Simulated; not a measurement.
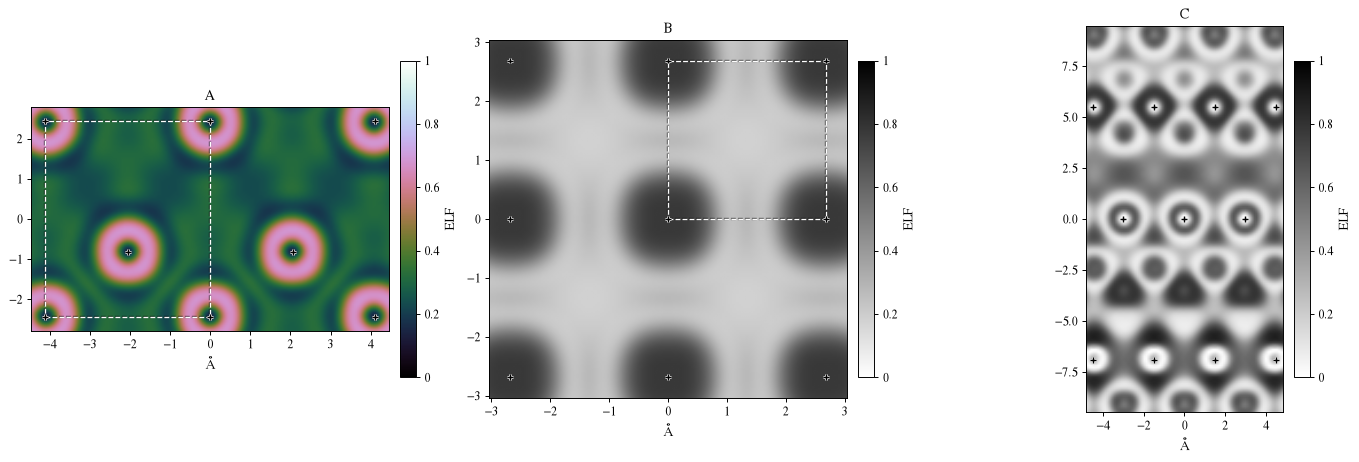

The electron localisation function of 3 systems, each on a plane through atoms (crosses mark nuclei in the plane).

All numbers below come from DFT PBEsol, scalar-relativistic, plane waves, PAW.

System 1: Rh, the (001) plane of the conventional cell. Space group I4/mmm; changed on purpose from its base cell (strain +0.0175 x Voigt [0, 0, 1, 0, 0, 0], atoms carried along); computed pressure about −9 GPa in this cell; computed without spin polarisation.

```yaml
crystal:
  lattice:
    - [1.90155, -1.90155, 0.00000]
    - [1.90155, 1.90155, 0.00000]
    - [0.00000, 0.00000, 3.86965]
  atoms:
    - { symbol: Rh, position: [0.00000, 0.00000, 0.00000] }
    - { symbol: Rh, position: [0.50000, 0.50000, 0.50000] }
```

System 2: Ti3AlC2, the (101) plane of the conventional cell. Space group P6₃/mmc; changed on purpose from its base cell (volume × 0.94, shape and atoms relaxed); computed pressure about 12 GPa in this cell; computed without spin polarisation.

System 3: Ru, the (110) plane of the conventional cell. Space group P6₃/mmc; changed on purpose from its base cell (strain +0.040 along x and y, -0.040 along z, atoms carried along); computed pressure about −14 GPa in this cell; computed without spin polarisation.

```cif
data_structure
_symmetry_space_group_name_H-M 'P 1'
_symmetry_Int_Tables_number 1
_cell_length_a 2.8140
_cell_length_b 2.8140
_cell_length_c 4.1106
_cell_angle_alpha 90.000
_cell_angle_beta 90.000
_cell_angle_gamma 120.000
_cell_volume 28.19
loop_
_atom_site_label
_atom_site_type_symbol
_atom_site_fract_x
_atom_site_fract_y
_atom_site_fract_z
_atom_site_occupancy
Ru1 Ru 0.33333 0.66667 0.25000 1
Ru2 Ru 0.66667 0.33333 0.75000 1
```

Match each panel to its system.

Panel A is system 3, Ru: the plane holds Ru. Ru–Ru (2.62 Å): the ELF is about 0.35 at the midpoint. Panel B is system 1, Rh: the plane holds Rh. Rh–Rh (2.69 Å): the ELF is about 0.25 at the midpoint; no shared electron pair shows on this line. Panel C is system 2, Ti3AlC2: the plane holds Ti, Al and C.

Wall times: PBEsol single point (2 runs), 7.4 to 9 s each on one thread of Intel Xeon Platinum 8488C (Sapphire Rapids); PBEsol fixed-volume relaxation (12 atoms), 19 s on 4 threads of Intel Xeon 6975P-C (Granite Rapids). Launch command of the longest: `dft run input.yaml --threads 4 --pin off --max-ram 10240MiB --backend cpu --events-out ev --progress --plain --runs-dir out`. Each time covers all that its run computed. The hosts were shared, so the times are rough. The program was a development build.
